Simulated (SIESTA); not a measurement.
# LiBr: 7 runs along one coordinate

System: LiBr (Fm-3m, 2 atoms in the cell).
Method: Kohn-Sham DFT of a periodic cell, PBE, PseudoDojo 0.4 standard, converted to PSML, no spin polarisation (SIESTA 5.4.2).

The 7 runs differ only in the geometry, by an even scaling of the cell at fixed fractional positions. The structure derives from an entry of the Crystallography Open Database.

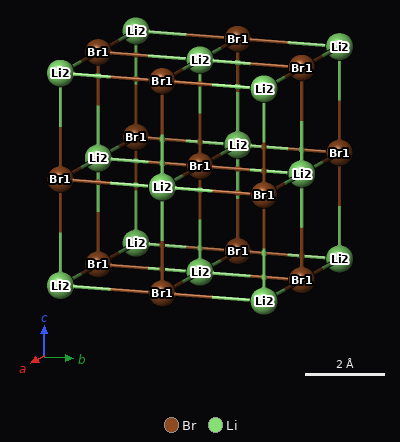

Figure 1. The structure of run 4 (ball-and-stick view of the cell 4 times as large as that of the calculation, set on its symmetry axes, seen slightly off an axis; atoms are numbered from 1 in the order of the input). An atom can appear more than once, as a periodic image.

## Input file of run 4
```
SystemName                      LiBr
SystemLabel                     LiBr
NumberOfSpecies                 2
NumberOfAtoms                   2
%block ChemicalSpeciesLabel
  1  35 Br
  2   3 Li
%endblock ChemicalSpeciesLabel

UseStructFile                   true

%block kgrid.MonkhorstPack
    8   0   0  0.0
    0   8   0  0.0
    0   0   8  0.0
%endblock kgrid.MonkhorstPack
XC.Functional                   GGA
XC.Authors                      PBE
PAO.BasisSize                   DZP
PAO.EnergyShift                 0.003 Ry
Mesh.Cutoff                     800 Ry
OccupationFunction              FD
ElectronicTemperature           0.05 eV
MaxSCFIterations                120
SCF.MustConverge                false
SCF.Mixer.Method                Pulay
SCF.Mixer.Weight                0.25
SCF.Mixer.History               8
SCF.DM.Tolerance                5.0e-05
SCF.H.Tolerance                 1.0e-03 eV
WriteForces                     true
Charge.Mulliken                 end
%block PAO.PolarizationScheme
  Li non-perturbative
%endblock PAO.PolarizationScheme
%block PAO.Basis
  Li 3
  n=1 0 2
    2.782 0.000
  n=2 0 2
    9.500 0.000
  n=2 1 1
    9.500
%endblock PAO.Basis
```

## File LiBr.STRUCT_IN of run 4
```
   0.0000000000     2.7506500000     2.7506500000
   2.7506500000     0.0000000000     2.7506500000
   2.7506500000     2.7506500000     0.0000000000
2
1  35    0.5000000000     0.5000000000     0.5000000000
2   3    0.0000000000     0.0000000000     0.0000000000
```

Command:
```bash
siesta < LiBr.fdf > LiBr.out 2>&1
```

Lattice vectors (Å) and fractional positions of run 4:
```
   0.000000    2.750650    2.750650
   2.750650    0.000000    2.750650
   2.750650    2.750650    0.000000
Br  0.500000  0.500000  0.500000
Li  0.000000  0.000000  0.000000
```

Run 3 differs from it as follows:
```diff
-   0.0000000000     2.7506500000     2.7506500000
-   2.7506500000     0.0000000000     2.7506500000
-   2.7506500000     2.7506500000     0.0000000000
+   0.0000000000     2.7321887055     2.7321887055
+   2.7321887055     0.0000000000     2.7321887055
+   2.7321887055     2.7321887055     0.0000000000
```

## Results, with one run withheld

| run | volume per atom (Å³) | free energy per atom, from the lowest run given (meV) | pressure (GPa) | gap on the mesh (eV) |
| --- | --- | --- | --- | --- |
| 1 | 19.563 | 10.51 | 2.36 | 5.46 |
| 2 | 19.979 | 5.36 | 1.61 | 5.34 |
| 3 | 20.395 | ? | ? | ? |
| 4 | 20.812 | 0.40 | 0.41 | 5.12 |
| 5 | 21.228 | 0.00 | −0.10 | 5.01 |
| 6 | 21.644 | 0.93 | −0.60 | 4.92 |
| 7 | 22.060 | 3.07 | −1.02 | 4.82 |

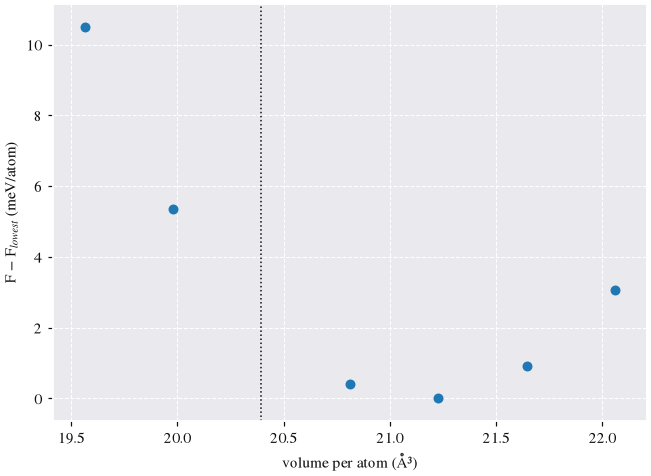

Figure 2. Free energy per atom of the runs given; the dotted line marks run 3.

Fit the runs given and predict run 3.

A cubic polynomial in V^(−2/3) (the Birch–Murnaghan form), fitted to the 6 runs given, misses them by at most 0.06 meV per atom. With x = V^(−2/3) − 0.13201 Å⁻², it reads F = 0.25522 + 499.02 x + 2.2236e+05 x² + 4.9844e+05 x³ (meV per atom). At run 3 it gives 2.08 meV per atom, and the run itself gives 2.05. The slope of the fit gives a pressure −dF/dV of 0.96 GPa there, and the run prints 0.97 GPa. The fit has its minimum at 21.119 Å³ per atom, where V d²F/dV² gives 25.5 GPa: the bulk modulus at this level, since symmetry fixes the shape and the positions. The gap on the mesh goes, without turning, from 5.46 eV in run 1 to 4.82 eV in run 7; run 3 has 5.23 eV. These are gaps of this functional on this mesh, which can miss the band edges; they aren't the measured gap.

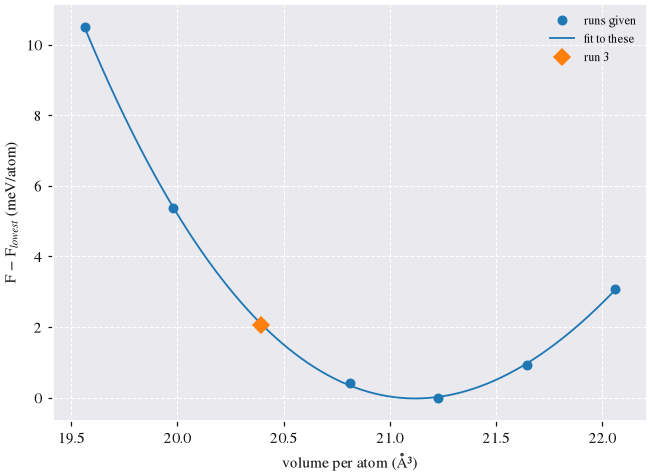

Figure 3. The fit and the withheld run.

## Some lines of the output (run 3)
```
[...]
outcell: Cell volume (Ang**3)        :     40.7908
stepf: Fermi-Dirac step function
siesta: Etot    =      -627.054441
siesta: FreeEng =      -627.054441
        iscf     Eharris(eV)        E_KS(eV)     FreeEng(eV)     dDmax    Ef(eV) dHmax(eV)
siesta: E_KS(eV) =             -627.0558
siesta: E_KS - E_eggbox =      -627.0558
siesta: Etot    =      -627.055776
siesta: FreeEng =      -627.055776
siesta:         Fermi =      -5.767175
siesta: Cell volume =         40.790786 Ang**3
    Orbital volume contribution        =           2.163057 eV
```

Notes: Points of doubt noted for this run: mulliken charges of long orbitals. With a small basis of atomic orbitals these values can differ much from converged plane-wave results.

Run times: 7 timed runs behind this (PBE single point; inputs of 2 atoms) took 29 to 43 s of wall time each (median 36 s), on one thread of Intel Xeon Platinum 8259CL (Skylake/Cascade Lake). Launch command of the longest: `siesta LiBr.fdf > LiBr.out 2>&1`. The hosts were shared with other jobs.
